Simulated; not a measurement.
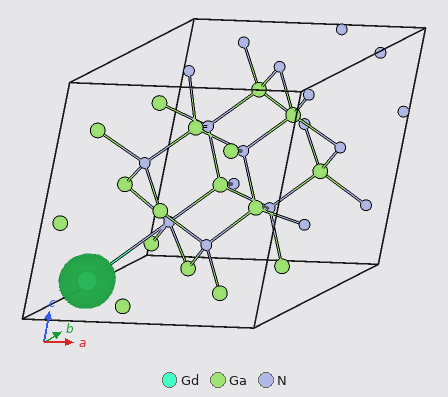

GdGa₁₇N₁₈ (cell with a defect). Isosurfaces of the magnetisation density (up minus down) at +0.3 (green) and −0.3 e/Å³ (red), seen at an oblique angle. Sticks mark near contacts.

Spin-polarised.

These are results of DFT PBEsol, scalar-relativistic, plane waves, PAW, not measurements.

```xyz
36
Lattice="4.7742 2.7564 -5.1852 0.0000 -5.5128 -5.1852 -4.7742 2.7564 -5.1852" Properties=species:S:1:pos:R:3 pbc="T T T"
Gd    0.0000   -1.8376   -2.6259
Ga   -1.6179    0.9421   -2.5980
Ga   -1.5580    0.9301   -7.7832
Ga    1.5580    0.9301   -7.7832
Ga    1.6179    0.9421   -2.5980
Ga   -3.1758   -1.8722   -7.7832
Ga    0.0000   -1.8376   -7.7664
Ga    0.0000    3.6752   -7.7925
Ga    3.1758   -1.8722   -7.7832
Ga    3.1663    1.8471   -5.1326
Ga    1.5880   -0.9207  -10.3750
Ga   -3.1663    1.8471   -5.1326
Ga    0.0000    1.8415   -5.1899
Ga    0.0000   -3.7270   -5.2367
Ga    0.0000    1.8186  -10.3178
Ga   -1.6363   -0.8929   -5.2367
Ga   -1.5880   -0.9207  -10.3750
Ga    1.6363   -0.8929   -5.2367
N     0.0000    3.6751  -10.7947
N     3.1673   -1.8520  -11.0284
N    -1.5961    0.9395   -5.8432
N     1.5961    0.9395   -5.8432
N    -3.1673   -1.8520  -11.0284
N     1.5711    0.9125  -11.0285
N     0.0000   -1.8376   -5.7898
N     0.0000   -1.8376  -11.0131
N    -1.5711    0.9125  -11.0285
N     2.9922    1.9476   -8.5189
N     1.5996   -0.9140  -13.5754
N    -2.9922    1.9476   -8.5189
N     0.0000    1.8281   -8.3903
N     0.0000   -3.6772   -8.4133
N     0.0000    1.6175  -13.7041
N    -1.5932   -0.9178   -8.4133
N    -1.5996   -0.9140  -13.5754
N     1.5932   -0.9178   -8.4133
```

> Where is the spin, and how is it ordered?

The spin density sits on Gd: +6.7 μB in one cell of 36 atoms: a single local moment. The cell of the calculation (36 atoms) carries 7.0 μB of net spin moment. Only one sign reaches the isovalue.

The PBEsol relaxation behind this (36 atoms in its input) needed 65 s on 8 threads of Arm Neoverse V2, with a peak memory of 1.9 GiB. Command: `dft run input.yaml --threads 8 --pin off --max-ram 16384MiB --backend cpu --events-out ev --progress --plain --runs-dir out`. The host was shared, so the time is rough. The program was a development build.
